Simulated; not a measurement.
# InGaAs2: what the fields show

Input

```
crystal:
  lattice:
    - [4.2805996983, 0.0, 0.0]
    - [0.0, 4.2805996983, 0.0]
    - [0.0, 0.0, 6.0406063132]
  atoms:
    - { symbol: In, position: [0.0, 0.0, 0.5] }
    - { symbol: As, position: [0.0, 0.5, 0.231525] }
    - { symbol: As, position: [0.5, 0.0, 0.768475] }
    - { symbol: Ga, position: [0.5, 0.5, 0.0] }
hamiltonian:
  xc: pbesol
  pseudopotentials: { kind: paw }
kpoints:
  mp_grid: { grid: [6, 6, 5] }
scf:
  occupations: { method: fermi_dirac, width: 0.05 }
output:
  forces: true
  stress: true
  eigenvalues: true
  write_density: true
  write_potential: true
  elf: true
  volumetric_format: npy
```

Command:

```sh
dft run input.yaml --threads 2 --pin off --max-ram 5632MiB --backend cpu --events-out ev --progress --plain --runs-dir out
```

Below, planes, directions and counts refer to the conventional cell (a = 4.28 Å, b = 4.28 Å, c = 6.04 Å, α = 90.00°, β = 90.00°, γ = 90.00°).

Space group P-4m2; a cell that goes back to a database of computed crystals (as listed there, or changed since), not necessarily the ambient phase; computed pressure about −4 GPa in this cell.

Computed with Kohn-Sham DFT of a periodic cell, PBEsol, built-in PAW.

The density is the valence pseudo-density of a PAW calculation; it isn't the true density close to the nuclei.

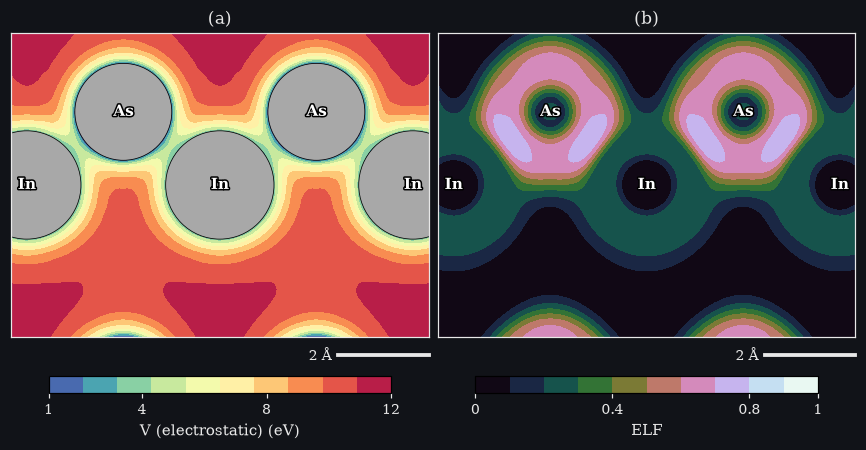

Figure 1. (a) electrostatic potential (local pseudopotential plus Hartree) felt by an electron; (b) ELF on the (010) plane of the conventional cell. Grey discs cover the atomic cores in the potential map.

**What do the fields say about this system?**

The section cuts through In and As sites.
In–As (2.69 Å): the ELF peaks at about 0.75 between the atoms.
Outside the cores the potential energy rises away from the atoms and is highest about 2.5 Å from the nearest atoms; its zero is arbitrary.

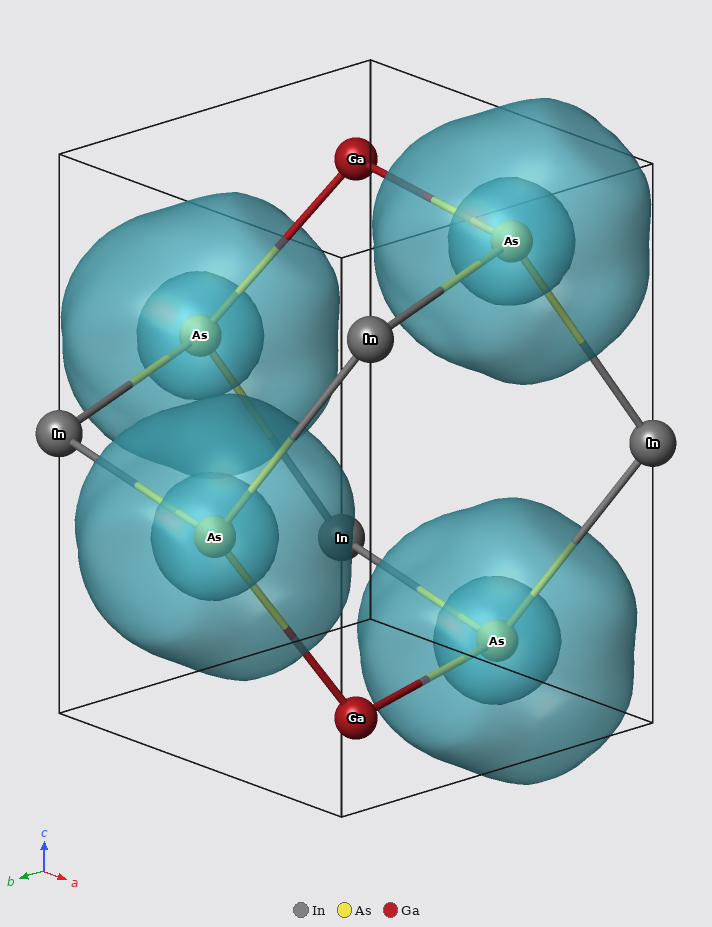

Figure 2. Isosurface of the ELF at 0.55 (cyan), seen at an oblique angle. Core shells and regions of very low density are left out. Sticks mark near contacts.

**Identify the bonds, lone pairs and shells in this picture.**

At this value the surface marks out two regions on As in which the atom's valence shell and bonds are merged, counted in one cell of 4 atoms. Any copies at cell faces, edges or corners count once. Along the contacts the grid gives the following. Ga–As (2.56 Å): the ELF peaks at about 0.75 between the atoms.

**Does the calculation make it a metal, or give it a gap?**

It is metallic or semimetallic at this level of theory: no gap opens.
